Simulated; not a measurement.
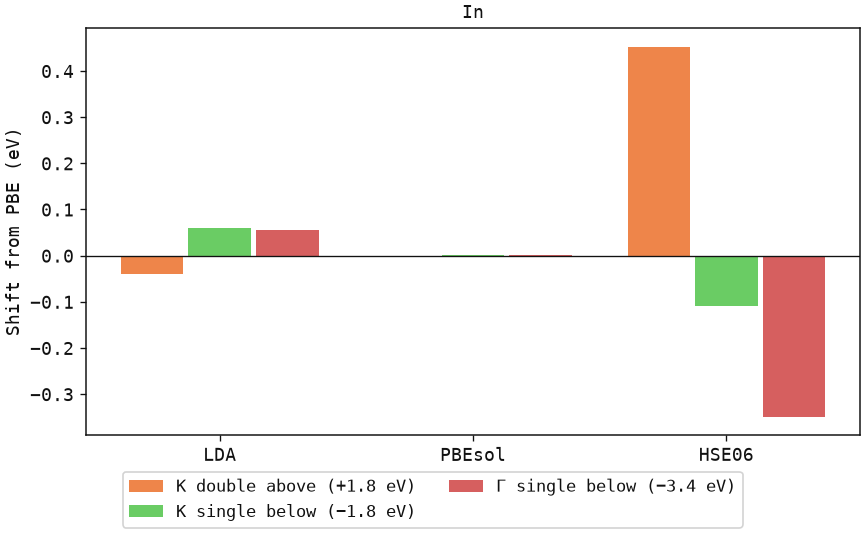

Levels near the Fermi level of hcp In, space group P6_3/mmc, 2 atoms in the cell (a = 3.335 Å, c = 5.509 Å (hexagonal axes)), a metal, by four methods on one cell, as shifts from PBE. Each level is counted from the Fermi level of its run and named by k point, degeneracy (spin aside) and side; the legend gives its PBE energy.

Q: Which method departs most from PBE, and how?

A: HSE06: it moves K double above by +0.45 eV, K single below by −0.11 eV and Γ single below by −0.35 eV. Exact exchange pushes filled levels down from the Fermi level and so widens the occupied bands. At these levels the other methods stay within 0.06 eV of PBE.

| method | K double above (eV) | K single below (eV) | Γ single below (eV) |
| --- | --- | --- | --- |
| LDA | 1.78 | −1.77 | −3.36 |
| PBE | 1.82 | −1.83 | −3.41 |
| PBEsol | 1.82 | −1.82 | −3.41 |
| HSE06 | 2.27 | −1.94 | −3.76 |

Settings. LDA: built-in PAW, 9×9×5 k mesh, 420 eV cutoff, Fermi-Dirac smearing of 0.05 eV. PBE: built-in PAW, 9×9×5 k mesh, 420 eV cutoff, Fermi-Dirac smearing of 0.05 eV. PBEsol: built-in PAW, 9×9×5 k mesh, 420 eV cutoff, Fermi-Dirac smearing of 0.05 eV. HSE06: built-in PAW, 6×6×4 k mesh, 420 eV cutoff, Fermi-Dirac smearing of 0.05 eV. No run carries moments or holds spin-orbit coupling.

Spin-orbit coupling is left out, which matters for In. This isn't the form of In at room conditions, which is tetragonal. LDA, PBEsol and HSE06: the PAW data sets were made with another functional. HSE06: the k mesh is coarse, so the values aren't converged, least of all with exact exchange. The meshes or smearings differ, which moves the Fermi levels.

Wall time of the runs with 2 atoms in the input: PBEsol single point, 1.7 s on 2 threads; LDA single point, 2.3 s on one thread; PBE band structure, 2.8 s on 2 threads; HSE06 single point, 21 s on one NVIDIA H100 GPU, with 2 threads. They ran on 1 to 2 threads of various AMD EPYC, Arm Neoverse and Intel Xeon processors, plus one NVIDIA H100 GPU for one of the runs. This isn't a like-for-like benchmark. The hosts were shared with other jobs. The program was a development build.
